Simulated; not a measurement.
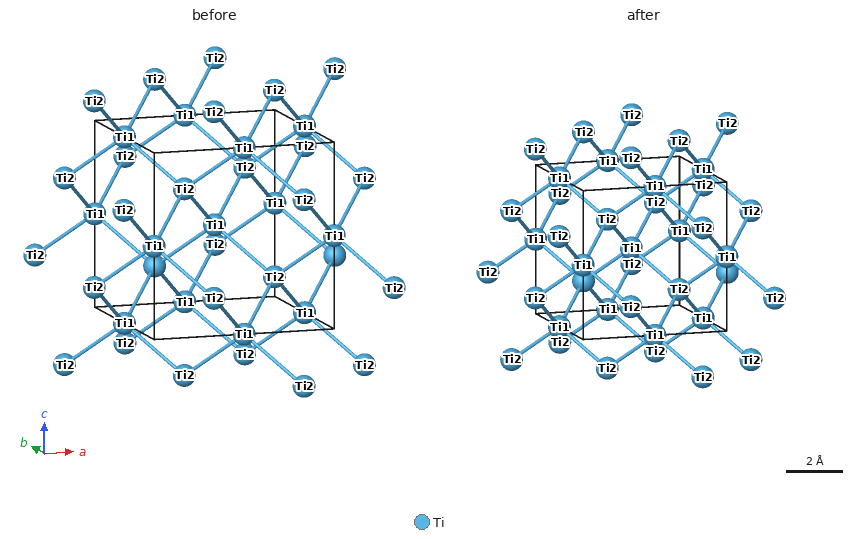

The structure of a crystal of Ti (a generated structure, set up in Fd-3m) (coarse preliminary run) before (left) and after (right) a relaxation, at one scale.

Style: ball-and-stick. Shown: the conventional cell (4 times the calculation's cell), slightly off an axis. Lengths and directions refer to the drawn axes.

Case: Ge → Ti on all its sites, cell and atoms relaxed.

Level of theory: DFT PBEsol, scalar-relativistic, plane waves, PAW.

Input
```yaml
crystal:
  lattice:
    - [0.0, 3.4480034714, 3.4480034714]
    - [3.4480034714, 0.0, 3.4480034714]
    - [3.4480034714, 3.4480034714, 0.0]
  atoms:
    - { symbol: Ti, position: [0.5, 0.5, 0.5] }
    - { symbol: Ti, position: [0.75, 0.75, 0.75] }
basis:
  ecutwfc: 420
kpoints:
  mp_grid: { grid: [6, 6, 6] }
hamiltonian:
  xc: pbesol
scf:
  occupations: { method: gaussian, width: 0.1 }
output:
  forces: true
  stress: true
  eigenvalues: true
relax:
  adjacent_minimum: "off"
  f_tol: 0.05
  max_steps: 60
  cell: { stress_tol: 0.5 }
```

Launched with:
```bash
dft run input.yaml --threads 1 --pin off --max-ram 2560MiB --backend cpu --events-out ev --progress --plain --runs-dir out
```

Q: Describe what moved and what it gained.

A: After 5 accepted moves (6 points after the start) the energy has fallen by 789 meV per atom. All forces vanish by symmetry, so only the cell relaxes. Pressure: −8.13 GPa at the start and 0.25 GPa at the end. At 1 point the geometry stayed and the basis and grid were re-selected for the new cell (energy shift of 1.0 meV per atom at most each time). No atom moves by more than 0.005 Å relative to the cell. Cell: a = b = c 6.896 → 5.503 Å (−20.2 %). Volume −49.2 %. Among the contacts that change: Ti1–Ti2 2.986 → 2.383 Å. The space group stays Fd-3m (No. 227). The run took 8.9 s on 1 thread of Arm Neoverse V2, on a shared host, peak memory 0.33 GiB.
